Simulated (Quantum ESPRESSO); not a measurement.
**Single-point calculation of Ta2N (part 2 of 2)**

Ta2N (P-3m1, 3 atoms in the cell); Kohn-Sham DFT of a periodic cell, LDA, GBRV 1.5 LDA, no spin polarisation (Quantum ESPRESSO 7.5); cutoff 761.92 eV, 10×10×6 k-mesh, fermi-dirac of 0.05 eV. The structure derives from a Materials Project entry. The volume is scaled by 1.02.

Geometry of the input (Å; fractional positions):
```
3.1335  0.0000  0.0000
-1.5667  2.7137  0.0000
0.0000  0.0000  4.9021
Ta 0.3333  0.6667  0.2547
Ta 0.6667  0.3333  0.7453
N  0.0000  0.0000  0.0000
```

## Log, continued
```
   -49.8092 -49.8068 -16.7540 -16.7025 -16.2211 -16.2131 -16.1703 -16.1534
     2.4950  10.6194  12.2139  12.8199  15.6304  16.0106  17.0725  18.6492
    19.4328  21.3398  21.5255  22.2120  23.2888  24.6482  25.2274

          k = 0.0000-0.5774 0.0000 (  1988 PWs)   bands (ev):

   -49.8164 -49.7934 -16.7394 -16.5556 -16.4307 -16.3429 -16.1472 -16.1124
     2.5909  10.4621  12.3858  12.5587  14.3775  16.2589  17.4499  20.4799
    20.5935  22.3441  22.6031  22.8691  22.8796  23.0322  24.3142

          k = 0.0000-0.5774 0.1065 (  1990 PWs)   bands (ev):

   -49.8149 -49.7949 -16.7695 -16.6029 -16.3688 -16.3278 -16.1282 -16.1282
     2.5790  10.4648  12.3412  12.6186  14.6175  16.3520  17.2931  19.9581
    20.3063  22.0597  22.2591  22.8160  23.1787  23.9782  24.3822

          k = 0.0000-0.5774 0.2131 (  1996 PWs)   bands (ev):

   -49.8107 -49.7991 -16.7996 -16.6947 -16.2864 -16.2524 -16.1710 -16.1157
     2.5556  10.4658  12.2720  12.7450  15.1971  16.5418  16.9664  19.0350
    19.7290  21.9059  22.1769  22.6904  23.1871  24.7945  24.9727

          k = 0.0000-0.5774-0.3196 (  2004 PWs)   bands (ev):

   -49.8058 -49.8040 -16.7936 -16.7520 -16.2321 -16.2260 -16.1632 -16.1502
     2.5441  10.4637  12.2470  12.8120  15.5884  16.7074  16.7147  18.5377
    19.4598  21.9208  22.1789  22.6143  23.0325  25.0549  25.3806

          k = 0.1000 0.1732 0.0000 (  1975 PWs)   bands (ev):

   -49.8589 -49.7979 -16.7458 -16.2970 -16.2587 -16.1558 -16.0691 -15.9628
     2.0179  11.1677  11.5805  12.8321  15.0371  16.5275  17.6343  18.4989
    19.0082  19.4583  20.6736  20.8149  21.8107  23.3370  24.8453

          k = 0.1000 0.1732 0.1065 (  1979 PWs)   bands (ev):

   -49.8548 -49.8020 -16.7076 -16.2800 -16.2609 -16.1741 -16.0791 -15.9924
     2.0459  10.9747  11.7820  12.7943  15.1356  16.4521  17.8397  18.1266
    19.0095  19.7556  20.5945  21.1693  22.0833  22.5714  24.3463

          k = 0.1000 0.1732 0.2131 (  1979 PWs)   bands (ev):

   -49.8438 -49.8130 -16.6044 -16.3211 -16.2273 -16.1811 -16.1064 -16.0637
     2.1024  10.7393  12.0269  12.7384  15.4064  16.3885  17.2662  18.3237
    19.1605  20.3320  20.8592  21.2003  21.7526  22.6642  23.1337

          k = 0.1000 0.1732-0.3196 (  1990 PWs)   bands (ev):

   -49.8308 -49.8261 -16.4958 -16.4185 -16.1692 -16.1607 -16.1406 -16.1240
     2.1310  10.6453  12.1225  12.7174  15.6257  16.4561  16.7820  18.2768
    19.9193  20.2876  20.5721  21.2279  21.9694  22.1385  23.7054

          k = 0.1000 0.2887 0.0000 (  1985 PWs)   bands (ev):

   -49.8444 -49.7944 -16.6530 -16.4458 -16.3752 -16.2337 -16.1008 -16.0090
     2.2736  11.0209  11.7750  12.7086  15.2671  15.9185  17.0210  18.8617
    19.6664  20.5655  20.9439  21.7680  22.9530  23.2173  24.2845

          k = 0.1000 0.2887 0.1065 (  1988 PWs)   bands (ev):

   -49.8411 -49.7977 -16.6606 -16.4150 -16.3637 -16.2399 -16.1173 -16.0227
     2.2689  11.2642  11.6780  12.7068  15.2388  15.9603  17.1815  18.2372
    19.5291  20.5199  21.1349  21.7976  22.3582  23.5082  24.8018

          k = 0.1000 0.2887 0.2131 (  1991 PWs)   bands (ev):

   -49.8321 -49.8068 -16.6408 -16.4526 -16.2790 -16.2316 -16.1508 -16.0679
     2.2835  11.4716  11.5764  12.6555  15.2696  16.1632  17.3470  17.8742
    19.3257  20.5954  21.0188  21.7612  22.0359  24.0178  24.2051

          k = 0.1000 0.2887-0.3196 (  1986 PWs)   bands (ev):

   -49.8214 -49.8175 -16.5942 -16.5185 -16.2208 -16.2070 -16.1499 -16.1344
     2.3029  11.2203  11.7707  12.6251  15.4792  16.2793  16.7738  18.6169
    19.5637  20.0803  21.1046  21.6179  22.2223  23.1512  24.5723

          k = 0.1000 0.4041 0.0000 (  1985 PWs)   bands (ev):

   -49.8284 -49.7925 -16.6195 -16.5265 -16.4719 -16.3146 -16.1289 -16.0765
     2.4848  10.7232  12.2356  12.5567  14.9150  16.0122  16.8760  19.5593
    20.4443  21.1719  21.7967  22.2697  23.0986  23.7287  24.3892

          k = 0.1000 0.4041 0.1065 (  1994 PWs)   bands (ev):

   -49.8260 -49.7949 -16.6893 -16.5118 -16.4057 -16.3074 -16.1514 -16.0710
     2.4590  10.9537  12.2167  12.5595  15.1144  15.8614  16.8149  18.7639
    20.1455  21.2090  21.7927  22.1692  22.8971  24.4830  24.7552

          k = 0.1000 0.4041 0.2131 (  1993 PWs)   bands (ev):

   -49.8195 -49.8014 -16.7234 -16.5764 -16.3133 -16.2497 -16.1893 -16.0823
     2.4491  11.0841  12.1577  12.5169  15.3405  16.0904  17.1842  17.8269
    19.8924  20.8091  21.5673  22.4711  22.6824  24.6697  25.1559

          k = 0.1000 0.4041-0.3196 (  1998 PWs)   bands (ev):

   -49.8119 -49.8091 -16.7003 -16.6418 -16.2646 -16.2548 -16.1422 -16.1301
     2.4648  10.9276  12.1289  12.5287  15.7142  16.0929  17.0399  18.3166
    19.8230  20.3020  21.6092  22.3105  22.9774  24.1460  25.0987

          k = 0.1000 0.5196 0.0000 (  1990 PWs)   bands (ev):

   -49.8164 -49.7933 -16.7129 -16.5329 -16.4322 -16.3628 -16.1473 -16.1441
     2.5905  10.6251  12.4098  12.4530  14.6386  16.1747  17.1088  20.1765
    20.5949  21.8509  22.4635  22.6191  23.2067  23.2834  24.7835

          k = 0.1000 0.5196 0.1065 (  1993 PWs)   bands (ev):

   -49.8149 -49.7949 -16.7481 -16.5751 -16.3952 -16.3185 -16.1773 -16.1150
     2.5722  10.7010  12.3699  12.4976  14.9115  16.1139  16.9982  19.3695
    20.5494  21.7324  22.3912  22.5009  23.1820  23.8734  25.2526

          k = 0.1000 0.5196 0.2131 (  1996 PWs)   bands (ev):

   -49.8107 -49.7991 -16.7794 -16.6608 -16.3475 -16.2295 -16.2090 -16.0977
     2.5571  10.7044  12.3251  12.4907  15.4882  16.3072  17.0427  18.2694
    20.3533  21.3135  22.0165  22.7059  23.1536  24.5635  25.7661

          k = 0.1000 0.5196-0.3196 (  1996 PWs)   bands (ev):

   -49.8058 -49.8040 -16.7653 -16.7244 -16.2901 -16.2853 -16.1315 -16.1247
     2.5604  10.6224  12.2949  12.4886  15.8557  16.5070  17.1353  17.8667
    20.2960  20.9369  21.8657  22.9028  23.1523  24.6827  25.9371

          k = 0.2000 0.3464 0.0000 (  1987 PWs)   bands (ev):

   -49.8302 -49.7926 -16.5750 -16.5180 -16.4934 -16.2830 -16.1707 -16.0669
     2.4648  10.9024  12.2061  12.4592  15.4326  15.6138  16.6161  19.3696
    20.2186  21.3506  21.7708  21.8355  23.5788  23.7702  23.8213

          k = 0.2000 0.3464 0.1065 (  1994 PWs)   bands (ev):

   -49.8277 -49.7951 -16.6248 -16.5434 -16.3910 -16.3072 -16.1828 -16.0571
     2.4632  10.9870  12.1473  12.3984  15.5314  15.7615  16.7464  18.8520
    20.1975  21.0536  21.8882  21.9333  23.1430  24.0794  24.1504

          k = 0.2000 0.3464 0.2131 (  1992 PWs)   bands (ev):

   -49.8209 -49.8019 -16.6624 -16.5744 -16.3229 -16.2847 -16.1952 -16.0653
     2.4601  11.1999  11.9244  12.3663  15.8356  15.9384  17.0388  18.1965
    19.8375  20.4586  22.0155  22.3261  22.7354  23.8663  24.7080

          k = 0.2000 0.3464-0.3196 (  1992 PWs)   bands (ev):

   -49.8129 -49.8099 -16.6645 -16.6026 -16.2976 -16.2938 -16.1283 -16.1174
     2.4586  11.3646  11.7563  12.3593  15.8515  16.3568  16.7901  18.4154
    19.2255  20.2397  22.2408  22.4491  22.8209  23.2842  25.1138

          k = 0.2000 0.4619 0.0000 (  1998 PWs)   bands (ev):

   -49.8165 -49.7933 -16.6534 -16.5171 -16.4338 -16.3693 -16.2226 -16.1422
     2.5898  10.9484  12.2169  12.4838  15.2440  15.9120  16.5028  19.7173
    20.8625  21.3081  21.7319  22.4004  23.3873  24.2023  25.1084

          k = 0.2000 0.4619 0.1065 (  2003 PWs)   bands (ev):

   -49.8150 -49.7948 -16.6789 -16.5657 -16.4086 -16.3311 -16.2409 -16.1105
     2.5825  11.0216  12.1311  12.4673  15.4801  15.9671  16.5203  19.1826
    20.6682  21.1769  21.8654  22.5445  23.2402  24.1560  25.5650

          k = 0.2000 0.4619 0.2131 (  1992 PWs)   bands (ev):

   -49.8107 -49.7990 -16.7123 -16.6209 -16.4143 -16.3148 -16.1864 -16.0819
     2.5810  11.0783  11.9306  12.4170  15.9295  16.3031  16.8557  18.2368
    20.1167  20.8758  22.2876  22.4247  23.1977  24.3704  26.0079

          k = 0.2000 0.4619-0.3196 (  1984 PWs)   bands (ev):

   -49.8058 -49.8040 -16.7079 -16.6670 -16.3749 -16.3662 -16.1088 -16.1033
     2.5869  11.0236  11.8660  12.3935  16.2752  16.4836  16.9717  18.1683
    19.4185  20.8125  22.1952  23.0146  23.1503  24.0130  26.2222

          k = 0.2000 0.5774 0.0000 (  1997 PWs)   bands (ev):

   -49.8095 -49.7953 -16.6924 -16.5010 -16.4287 -16.3705 -16.2398 -16.1936
     2.6301  11.0006  12.1117  12.5672  15.1376  16.0727  16.6018  19.9264
    20.6334  21.4442  22.2492  22.2980  22.8669  24.6145  25.8200

          k = 0.2000 0.5774 0.1065 (  1998 PWs)   bands (ev):

   -49.8086 -49.7962 -16.7029 -16.5523 -16.4711 -16.2812 -16.2712 -16.1440
     2.6318  10.9584  12.0553  12.5411  15.3535  16.2130  16.6714  19.6291
    20.4895  21.3353  21.8593  22.6063  23.0529  24.3584  26.3719

          k = 0.2000 0.5774 0.2131 (  1993 PWs)   bands (ev):

   -49.8060 -49.7988 -16.7216 -16.6416 -16.4595 -16.3315 -16.1682 -16.0940
     2.6351  10.8904  11.9373  12.4748  15.9211  16.5342  16.8603  18.6548
    20.4688  20.8119  21.8090  22.7565  23.5247  24.1250  26.0705

          k = 0.2000 0.5774-0.3196 (  2004 PWs)   bands (ev):

   -49.8030 -49.8018 -16.7185 -16.6931 -16.4083 -16.3942 -16.1000 -16.0990
     2.6367  10.8635  11.8771  12.4355  16.4463  16.5573  17.1526  17.9097
    20.4424  20.5562  21.7322  22.9548  23.5228  24.3798  25.7674

          k = 0.3000 0.5196 0.0000 (  2007 PWs)   bands (ev):

   -49.8059 -49.7970 -16.6653 -16.4924 -16.4314 -16.3348 -16.3153 -16.2237
     2.6438  11.3233  11.8342  12.6576  15.5118  16.0368  16.2450  19.7257
    20.5070  21.5304  21.6539  22.4365  22.6093  25.3953  26.5671

          k = 0.3000 0.5196 0.1065 (  2004 PWs)   bands (ev):

   -49.8053 -49.7976 -16.6522 -16.5595 -16.4870 -16.3444 -16.2481 -16.1684
     2.6507  11.2670  11.7437  12.6209  15.6997  16.2059  16.3904  19.6530
    20.3531  20.9652  21.7939  22.4716  22.8584  25.0920  26.7860

          k = 0.3000 0.5196 0.2131 (  2002 PWs)   bands (ev):

   -49.8037 -49.7992 -16.6477 -16.6294 -16.5287 -16.4002 -16.1452 -16.1015
     2.6646  11.1779  11.5560  12.5488  16.1543  16.5961  16.7171  19.2966
    19.6165  20.5217  22.1132  22.6041  23.4101  24.5685  25.9716

          k = 0.3000 0.5196-0.3196 (  1986 PWs)   bands (ev):

   -49.8018 -49.8011 -16.6670 -16.6519 -16.4905 -16.4602 -16.0907 -16.0892
     2.6716  11.1470  11.4561  12.5131  16.4557  16.8179  16.9365  18.9838
    19.1393  20.3769  22.2952  22.8764  23.8511  24.1013  25.7212

          k = 0.0000 0.1155-0.1065 (  1974 PWs)   bands (ev):

   -49.8629 -49.8049 -16.7469 -16.2025 -16.1757 -16.1254 -16.0539 -15.9845
     1.8864  10.5833  12.3124  12.7829  14.7907  17.0806  18.0056  18.5724
    18.6100  19.4073  20.5169  20.6812  20.7169  22.8271  24.1198

          k = 0.0000 0.1155-0.2131 (  1980 PWs)   bands (ev):

   -49.8508 -49.8171 -16.6072 -16.2257 -16.1702 -16.1539 -16.0760 -16.0700
     1.9758  10.2933  12.4472  12.7147  15.3432  16.6883  17.4346  18.1640
    19.4965  20.3181  20.7558  20.9602  21.3704  21.8175  22.7540

          k = 0.0000 0.2309-0.1065 (  1977 PWs)   bands (ev):

   -49.8511 -49.8007 -16.6857 -16.3386 -16.2711 -16.2222 -16.0705 -15.9966
     2.1265  10.9334  11.6937  12.7471  15.3365  16.2433  17.4570  19.0189
    19.2643  19.5724  20.8311  21.6396  21.9435  22.8488  23.5242

          k = 0.0000 0.2309-0.2131 (  1988 PWs)   bands (ev):

   -49.8406 -49.8113 -16.5988 -16.3767 -16.2578 -16.1947 -16.0986 -16.0661
     2.1697  10.7740  11.8958  12.7248  15.6507  16.0277  17.1835  18.9273
    19.4736  20.3897  20.5352  21.6872  21.8012  22.4652  22.8617

          k = 0.0000 0.3464-0.1065 (  1984 PWs)   bands (ev):

   -49.8356 -49.7964 -16.6271 -16.5046 -16.4040 -16.2745 -16.0956 -16.0346
     2.3859  10.6147  11.9959  12.6836  14.9988  16.2557  17.3041  19.8570
    19.9771  20.6090  20.7091  22.3061  22.8518  23.2060  23.4048

          k = 0.0000 0.3464-0.2131 (  1988 PWs)   bands (ev):

   -49.8274 -49.8046 -16.6349 -16.5577 -16.3039 -16.2406 -16.1305 -16.0742
     2.3860  10.6978  11.9893  12.7273  15.3721  15.9834  17.2759  19.8635
    19.9406  20.0810  20.7956  21.5143  22.7890  23.3291  23.7398

          k = 0.0000 0.4619-0.1065 (  1989 PWs)   bands (ev):

   -49.8213 -49.7946 -16.7060 -16.5788 -16.4140 -16.3141 -16.1182 -16.0894
     2.5483  10.3957  12.2635  12.6208  14.6500  16.4679  17.4169  20.3062
    20.4497  21.2108  21.7270  22.3239  23.1238  23.5494  24.3359

          k = 0.0000 0.4619-0.2131 (  1999 PWs)   bands (ev):

   -49.8157 -49.8002 -16.7323 -16.6740 -16.2821 -16.2752 -16.1583 -16.0948
     2.5283  10.4372  12.2152  12.7225  15.1384  16.4711  17.2059  19.4252
    20.0780  21.0482  21.4815  22.0807  23.7512  23.9832  24.4565

          k =-0.1000 0.2887-0.1065 (  1988 PWs)   bands (ev):

   -49.8411 -49.7977 -16.6429 -16.4352 -16.3671 -16.2460 -16.1107 -16.0176
     2.2929  10.9450  11.8003  12.6458  15.3513  16.0088  17.2213  18.7778
    19.7094  20.5497  21.0606  21.8894  22.5631  23.1174  23.8017

          k =-0.1000 0.2887-0.2131 (  1991 PWs)   bands (ev):

   -49.8321 -49.8068 -16.6158 -16.4806 -16.2869 -16.2353 -16.1431 -16.0613
     2.3077  11.0268  11.8056  12.6141  15.6911  15.8577  17.1553  18.7418
    19.6006  20.3641  21.1502  21.7482  22.3385  22.8432  23.8091

          k =-0.1000 0.4041-0.1065 (  1994 PWs)   bands (ev):

   -49.8260 -49.7949 -16.6393 -16.5635 -16.4167 -16.3104 -16.1437 -16.0636
     2.5006  10.6094  12.2070  12.5246  14.9835  16.2616  17.1030  19.7463
    20.4616  20.6348  21.6324  22.7401  22.8078  23.6470  24.0171

          k =-0.1000 0.4041-0.2131 (  1993 PWs)   bands (ev):

   -49.8195 -49.8014 -16.6688 -16.6314 -16.3260 -16.2552 -16.1815 -16.0722
     2.4906  10.6934  12.1504  12.5358  15.4207  16.2219  17.1002  19.5323
    19.6619  20.3101  21.8009  22.1949  23.2857  23.5069  24.4418

          k =-0.1000 0.5196-0.1065 (  1993 PWs)   bands (ev):

   -49.8149 -49.7949 -16.7321 -16.5890 -16.4034 -16.3220 -16.1718 -16.1113
     2.5936  10.5486  12.3535  12.4696  14.8179  16.4045  17.1478  19.9900
    20.4095  21.5430  22.0684  22.8357  23.1811  23.7483  24.7887

          k =-0.1000 0.5196-0.2131 (  1996 PWs)   bands (ev):

   -49.8107 -49.7991 -16.7576 -16.6821 -16.3519 -16.2354 -16.2055 -16.0916
     2.5786  10.5437  12.2895  12.5046  15.3716  16.6187  17.0233  18.8399
    20.4271  20.9794  21.9945  22.6831  23.5529  24.0629  25.4801

          k =-0.2000 0.4619-0.1065 (  2003 PWs)   bands (ev):

   -49.8150 -49.7948 -16.6544 -16.5919 -16.4110 -16.3349 -16.2352 -16.1085
     2.5957  10.8934  12.1536  12.4472  15.3971  16.1373  16.6266  19.6355
    20.4665  20.8943  21.9307  22.6965  23.2780  24.3242  25.1290

          k =-0.2000 0.4619-0.2131 (  1992 PWs)   bands (ev):

   -49.8107 -49.7990 -16.6739 -16.6618 -16.4151 -16.3131 -16.1883 -16.0786
     2.5943  10.9141  11.9918  12.4169  15.8992  16.3762  16.7894  19.2934
    19.3260  20.7893  22.2168  23.0580  23.1656  23.9027  25.6631

     the Fermi energy is    18.7672 ev

!    total energy              =    -304.19864943 Ry
     estimated scf accuracy    <          5.0E-10 Ry
     smearing contrib. (-TS)   =      -0.00103101 Ry
     internal energy E=F+TS    =    -304.19761841 Ry

     The total energy is F=E-TS. E is the sum of the following terms:
     one-electron contribution =     -31.80245455 Ry
     hartree contribution      =      32.52438391 Ry
     xc contribution           =     -89.40131931 Ry
     ewald contribution        =    -215.51822846 Ry

     convergence has been achieved in   9 iterations

     negative rho (up, down):  1.971E-01 0.000E+00

     Forces acting on atoms (cartesian axes, Ry/au):

     atom    1 type  1   force =     0.00000000    0.00000000   -0.01994925
     atom    2 type  1   force =     0.00000000    0.00000000    0.01994925
     atom    3 type  2   force =     0.00000000   -0.00000000    0.00000000

     Total force =     0.028212     Total SCF correction =     0.000111

     Computing stress (Cartesian axis) and pressure

     negative rho (up, down):  1.971E-01 0.000E+00
          total   stress  (Ry/bohr**3)                   (kbar)     P=     -191.29
  -0.00130400   0.00000000   0.00000000         -191.83        0.00        0.00
   0.00000000  -0.00130400   0.00000000            0.00     -191.83        0.00
   0.00000000   0.00000000  -0.00129309            0.00        0.00     -190.22

=------------------------------------------------------------------------------=
   JOB DONE.
=------------------------------------------------------------------------------=
```

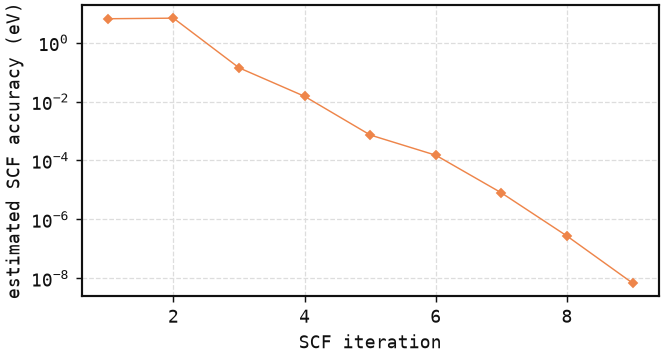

*Convergence of the self-consistent field: estimated SCF accuracy against the iteration.*

The field takes 9 iterations in all.

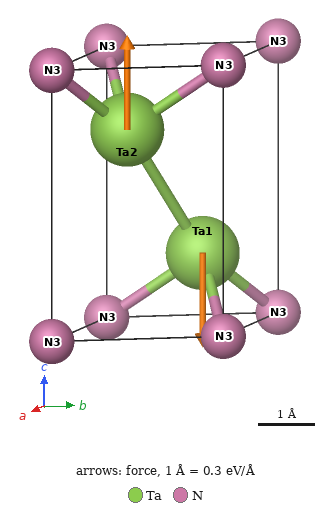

*Forces on the atoms as orange arrows (ball-and-stick view of the cell of the calculation, seen slightly off an axis; atoms are numbered from 1 in the order of the input).*

The largest act on Ta1, Ta2 (0.51 eV/Å). The geometry is not a stationary point of this energy.

## Key numbers

| quantity | value |
| --- | --- |
| outcome | converged |
| space group (tolerance 0.01 Å) | P-3m1 (164) |
| electrons treated | 31 |
| free energy | −4138.8335 eV |
| Fermi energy | 18.767 eV |
| gap on the k-point mesh | none (metallic) |
| pressure | −19.13 GPa |
| largest force (length of the vector) | 0.513 eV/Å |
| hardware | 2 threads of Intel Xeon @ 2.90GHz (Ice Lake), 128 GiB of memory available, shared host |
| wall time | 25 s (CPU time 49 s) |
| peak memory | 0.46 GiB |

## Notes

Notes on the run: negative rho. Spin–orbit coupling is left out, which matters for Ta. The cell holds an odd number of electrons but the run has no spin polarisation. The cell is under a tension of 19.1 GPa at this level, so it is not at its volume of zero pressure.
